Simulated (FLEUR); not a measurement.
# Energy of AlNi3 along an even scaling of the cell

System: AlNi3 (Fm-3m, 4 atoms in the cell).
Method: Kohn-Sham DFT of a periodic cell, PBEsol, all-electron, spin-polarised (FLEUR MaX-R8.1 (later development tree)).

The 7 runs differ only in the geometry, by an even scaling of the cell at fixed fractional positions. The structure derives from a Materials Project entry.

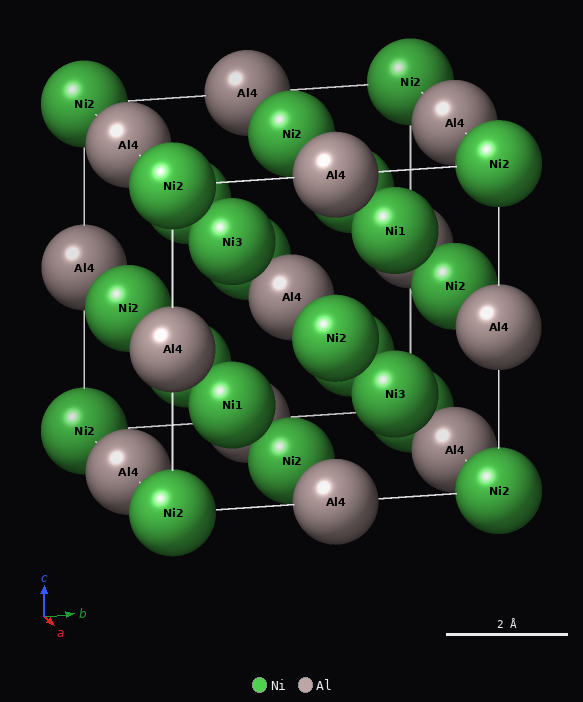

Figure 1. The structure of run 4 (spheres-only view of the cell 4 times as large as that of the calculation, set on its symmetry axes, seen slightly off an axis; atoms are numbered from 1 in the order of the input).

**Input of run 4**
```
<?xml version="1.0" encoding="UTF-8" standalone="no"?>
<fleurInput fleurInputVersion="0.39">
   <comment>
      AlNi3                                                                                               
   </comment>
   <calculationSetup>
      <cutoffs Kmax="5.08" Gmax="15.7" GmaxXC="15.7" numbands="0"/>
      <scfLoop itmax="60" minDistance="0.00001" maxIterBroyd="15" imix="Anderson" alpha="0.05" precondParam="0.0" spinf="2.0" sdNocoIR="T"/>
      <coreElectrons ctail="T" frcor="F" kcrel="0" coretail_lmax="0"/>
      <xcFunctional name="PBEs" relativisticCorrections="F"/>
      <magnetism jspins="2"/>
      <soc l_soc="F" theta="0.0" phi="0.0" spav="F"/>
      <expertModes spex="0" secvar="F"/>
      <geometryOptimization l_f="T" forcealpha="1.0" forcemix="BFGS" epsdisp="0.0005" epsforce="0.0002"/>
      <ldaU l_linMix="F" mixParam="0.05" spinf="1.0"/>
   </calculationSetup>
   <cell>
      <bzIntegration valenceElectrons="65.0" mode="hist" fermiSmearingEnergy="0.00183747">
         <kPointListSelection listName="default-1"/>
         <!-- k-points included here -->
         <xi:include xmlns:xi="http://www.w3.org/2001/XInclude" href="kpts.xml"> </xi:include>
      </bzIntegration>
      <!-- symmetry operations included here -->
      <xi:include xmlns:xi="http://www.w3.org/2001/XInclude" href="sym.xml"> </xi:include>
      <bulkLattice scale="1.0">
         <bravaisMatrix>
            <row-1>    0.0000000000000000     5.2948023787354410     5.2948023787354410</row-1>
            <row-2>    5.2948023787354410     0.0000000000000000     5.2948023787354410</row-2>
            <row-3>    5.2948023787354410     5.2948023787354410     0.0000000000000000</row-3>
         </bravaisMatrix>
      </bulkLattice>
   </cell>
   <atomSpecies>
      <species name="Nickel (Ni1.001" element="Ni" atomicNumber="28">
         <mtSphere radius="2.06" gridPoints="701" logIncrement="0.017"/>
         <atomicCutoffs lmax="8" lnonsphr="8"/>
         <electronConfig flipSpins="F">
            <coreConfig>(1s1/2) (2s1/2) (2p1/2) (2p3/2)</coreConfig>
            <valenceConfig>(3s1/2) (3p1/2) (3p3/2) (4s1/2) (3d3/2) (3d5/2)</valenceConfig>
            <stateOccupation state="(3d3/2)" spinUp="1.6" spinDown="1.6"/>
            <stateOccupation state="(3d5/2)" spinUp="2.9005" spinDown="1.8995"/>
         </electronConfig>
         <energyParameters s="4" p="4" d="3" f="4"/>
         <lo type="SCLO" l="0" n="3" eDeriv="0"/>
         <lo type="SCLO" l="1" n="3" eDeriv="0"/>
         <lo type="SCLO" l="1" n="3" eDeriv="1"/>
         <lo type="SCLO" l="2" n="3" eDeriv="2"/>
         <lo type="SCLO" l="3" n="4" eDeriv="2"/>
      </species>
      <species name="Aluminum (Al)" element="Al" atomicNumber="13">
         <mtSphere radius="1.93" gridPoints="659" logIncrement="0.017"/>
         <atomicCutoffs lmax="8" lnonsphr="8"/>
         <electronConfig flipSpins="F">
            <coreConfig>(1s1/2)</coreConfig>
            <valenceConfig>(2s1/2) (2p1/2) (2p3/2) (3s1/2) (3p1/2) (3p3/2)</valenceConfig>
            <stateOccupation state="(3p1/2)" spinUp="0.166667" spinDown="0.166667"/>
            <stateOccupation state="(3p3/2)" spinUp="0.333333" spinDown="0.333333"/>
         </electronConfig>
         <energyParameters s="3" p="3" d="3" f="4"/>
         <lo type="SCLO" l="0" n="2" eDeriv="0"/>
         <lo type="SCLO" l="1" n="2" eDeriv="0"/>
         <lo type="SCLO" l="2" n="3" eDeriv="2"/>
         <lo type="SCLO" l="3" n="4" eDeriv="2"/>
      </species>
   </atomSpecies>
   <atomGroups>
      <atomGroup species="Nickel (Ni1.001">
         <relPos label="                   1">-1.000/4.000 -1.000/4.000 -1.000/4.000</relPos>
         <relPos label="                   3">1.000/4.000 1.000/4.000 1.000/4.000</relPos>
         <force calculate="T" relaxXYZ="TTT"/>
      </atomGroup>
      <atomGroup species="Nickel (Ni1.001">
         <relPos label="                   2">.0000000000 .0000000000 .0000000000</relPos>
         <force calculate="T" relaxXYZ="TTT"/>
      </atomGroup>
      <atomGroup species="Aluminum (Al)">
         <relPos label="                   4">1.000/2.000 1.000/2.000 1.000/2.000</relPos>
         <force calculate="T" relaxXYZ="TTT"/>
      </atomGroup>
   </atomGroups>
   <output dos="F" band="F" slice="F">
      <checks vchk="F" cdinf="F"/>
      <bandDOS minEnergy="-.5*Htr" maxEnergy="0.5*Htr" sigma="0.015" storeEVData="T"/>
      <vacuumDOS vacdos="F" integ="F" star="F" nstars="0" locx1="0.0" locy1="0.0" locx2="0.0" locy2="0.0" nstm="0" tworkf="0.0"/>
      <unfoldingBand unfoldBand="F" supercellX="1" supercellY="1" supercellZ="1"/>
      <plotting iplot="0" polar="F">
         <plot TwoD="T" vec1="  1.0  0.0  0.0" vec2="  0.0  1.0  0.0" vec3="  0.0  0.0  1.0" zero="  0.0  0.0  0.0" file="plot"/>
      </plotting>
      <chargeDensitySlicing numkpt="0" minEigenval="0.0" maxEigenval="0.0" nnne="0" pallst="F"/>
      <specialOutput eonly="F"/>
      <moessbauerParams electricFieldGradient="T" isomerShift="T" coreHyperfine="T" valenceHyperfine="T"/>
      <magneticCircularDichroism mcd="F" energyLo="-10.0" energyUp="0.0"/>
   </output>
  <!-- We include the file relax.xml here to enable relaxations (see documentation) -->
  <xi:include xmlns:xi="http://www.w3.org/2001/XInclude" href="relax.xml"> <xi:fallback/> </xi:include>
</fleurInput>
```

Command:
```bash
inpgen -f crystal.txt -profile fastHighL; fleur_MPI
```

Lattice vectors (Å) and fractional positions of run 4:
```
   0.000000    2.801889    2.801889
   2.801889    0.000000    2.801889
   2.801889    2.801889    0.000000
Ni  0.750000  0.750000  0.750000
Ni  0.000000  0.000000  0.000000
Ni  0.250000  0.250000  0.250000
Al  0.500000  0.500000  0.500000
```

Run 3 has the same physical settings and fractional positions; its lattice vectors (Å) are:
```
   0.000000    2.783084    2.783084
   2.783084    0.000000    2.783084
   2.783084    2.783084    0.000000
```

**Results, with one run withheld**

| run | volume per atom (Å³) | free energy per atom, from the lowest run given (meV) |
| --- | --- | --- |
| 1 | 10.338 | 24.25 |
| 2 | 10.558 | 9.64 |
| 3 | 10.778 | ? |
| 4 | 10.998 | 0.00 |
| 5 | 11.218 | 3.66 |
| 6 | 11.438 | 12.15 |
| 7 | 11.658 | 24.95 |

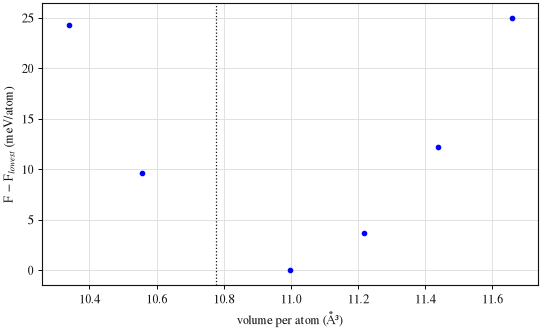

Figure 2. Free energy per atom of the runs given; the dotted line marks run 3.

Fit the runs given and predict run 3.

A cubic polynomial in V^(−2/3) (the Birch–Murnaghan form), fitted to the 6 runs given, misses them by at most 0.01 meV per atom. With x = V^(−2/3) − 0.20196 Å⁻², it reads F = 0.13074 − 566.44 x + 3.7411e+05 x² + 5.4742e+05 x³ (meV per atom). At run 3 it gives 1.79 meV per atom, and the run itself gives 1.79. The fit has its minimum at 10.956 Å³ per atom, where V d²F/dV² gives 200 GPa: the bulk modulus at this level, since symmetry fixes the shape and the positions.

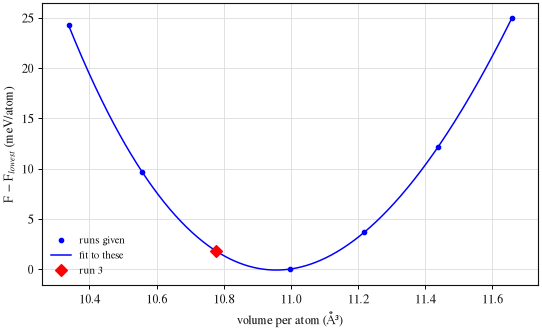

Figure 3. The fit and the withheld run.

**Output (run 3)**
```
Welcome to FLEUR        (www.flapw.de)
      MaX-Release 8.1          (www.max-centre.eu)

 ========== k-point set info ==========
 Selected k-point list: default-1
 k-point list type: mesh
 8 x 8 x 8
 Number of k points: 29

 ------------Calculation Setup---------------------------
 Number of MPI-tasks      :            1
 Number of PE/node        :            1
 Number of OMP-threads    :            1
 Most efficient MPI parallelization for:
           1          29
 Additional eigenvalue parallelization possible
 Number of basis functions:          800
 Approximate size of matrices (H+S) per k-point:         0.010 GB
 --------------------------------------------------------

 Iteration:     1   Distance:      22.50074868 me/bohr^3

 Iteration:     2   Distance:      21.03545937 me/bohr^3

 Iteration:     3   Distance:      15.66684141 me/bohr^3

 Iteration:     4   Distance:       6.73578460 me/bohr^3

 Iteration:     5   Distance:       6.53640368 me/bohr^3

 Iteration:     6   Distance:       7.87345022 me/bohr^3

 Iteration:     7   Distance:       5.04473690 me/bohr^3

 Iteration:     8   Distance:       4.67622181 me/bohr^3

 Iteration:     9   Distance:       4.96051405 me/bohr^3

 Iteration:    10   Distance:       1.55006291 me/bohr^3

 Iteration:    11   Distance:       2.46908496 me/bohr^3

 Iteration:    12   Distance:       0.41847429 me/bohr^3

 Iteration:    13   Distance:       0.35335605 me/bohr^3

 Iteration:    14   Distance:       0.33965557 me/bohr^3

 Iteration:    15   Distance:       0.29173033 me/bohr^3

 Iteration:    16   Distance:       0.28474327 me/bohr^3

 Iteration:    17   Distance:       0.25683346 me/bohr^3

 Iteration:    18   Distance:       0.08367774 me/bohr^3

 Iteration:    19   Distance:       0.06692923 me/bohr^3

 Iteration:    20   Distance:       0.05571080 me/bohr^3

 Iteration:    21   Distance:       0.01917889 me/bohr^3

 Iteration:    22   Distance:       0.01302647 me/bohr^3

 Iteration:    23   Distance:       0.01096944 me/bohr^3

 Iteration:    24   Distance:       0.00571829 me/bohr^3

 Iteration:    25   Distance:       0.00880206 me/bohr^3

 Iteration:    26   Distance:       0.00320344 me/bohr^3

 Iteration:    27   Distance:       0.00168371 me/bohr^3

 Iteration:    28   Distance:       0.00015244 me/bohr^3

 Iteration:    29   Distance:       0.00004423 me/bohr^3

 Iteration:    30   Distance:       0.00004329 me/bohr^3

 Iteration:    31   Distance:       0.00003970 me/bohr^3

 Iteration:    32   Distance:       0.00003378 me/bohr^3

 Iteration:    33   Distance:       0.00001634 me/bohr^3

 Iteration:    34   Distance:       0.00000465 me/bohr^3

 ********************************************************************
 Run finished successfully
 Stop message:
   all done
 ********************************************************************
```

Wall times with 4 atoms in the input: PBEsol equation of state (6 runs), 6.6 to 8.6 min each; PBEsol single point, 11 min. They ran on one thread of Arm Neoverse V2. Each time covers all that its run computed. The hosts were shared with other jobs, which can slow a run.
